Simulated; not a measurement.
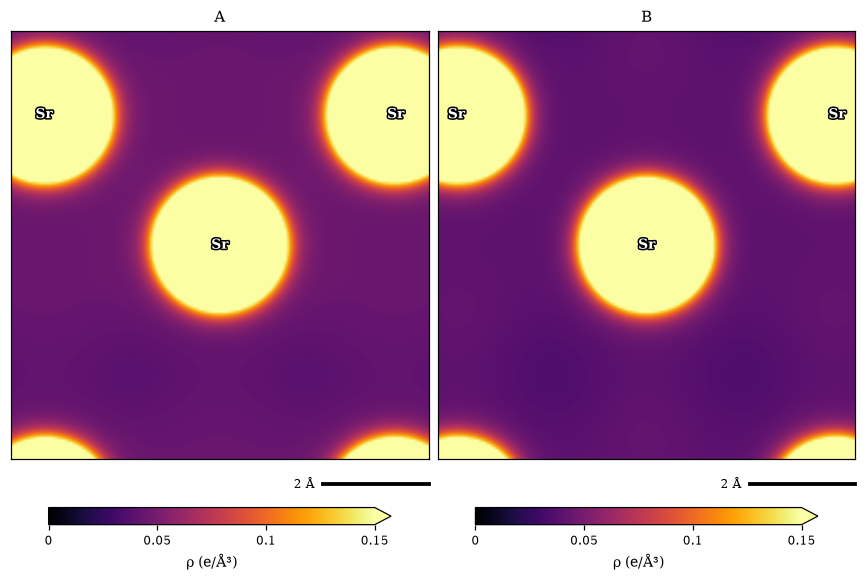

Sr. The valence pseudo-density of two cells that differ in size and shape, on the (110) plane of each (indices in the axes of the calculation cell), at one length scale and on one colour scale: B has 56.6 Å³ an atom and A 52.4.

The calculation used DFT PBEsol, scalar-relativistic, plane waves, PAW.

The density is the valence pseudo-density of a PAW calculation; it isn't the true density close to the nuclei.

The larger cell:

```
CELL_PARAMETERS angstrom
4.26536 0.00000 0.00000
-2.13268 3.69391 0.00000
0.00000 0.00000 7.18414
ATOMIC_POSITIONS crystal
Sr 0.33333 0.66667 0.25000
Sr 0.66667 0.33333 0.75000
```

The smaller cell: a = 4.270 Å, b = 4.270 Å, c = 6.638 Å, α = 90.00°, β = 90.00°, γ = 120.00°.

Question: What does the compression do to the bonding and the properties?

Answer: From the larger cell to the smaller, one Sr–Sr contact goes from 4.36 to 4.13 Å, and the density at its midpoint from 0.04 to 0.05 e/Å³, the ELF there from 0.35 to 0.25; the pressure goes from −0.8 to 0.0 GPa.

Timing: of two timed runs behind this (PBEsol single point; inputs of 2 atoms), the shorter took 25 s of wall time and the longer 26 s, on one thread of Arm Neoverse N1. The hosts were shared, and the program was a development build.
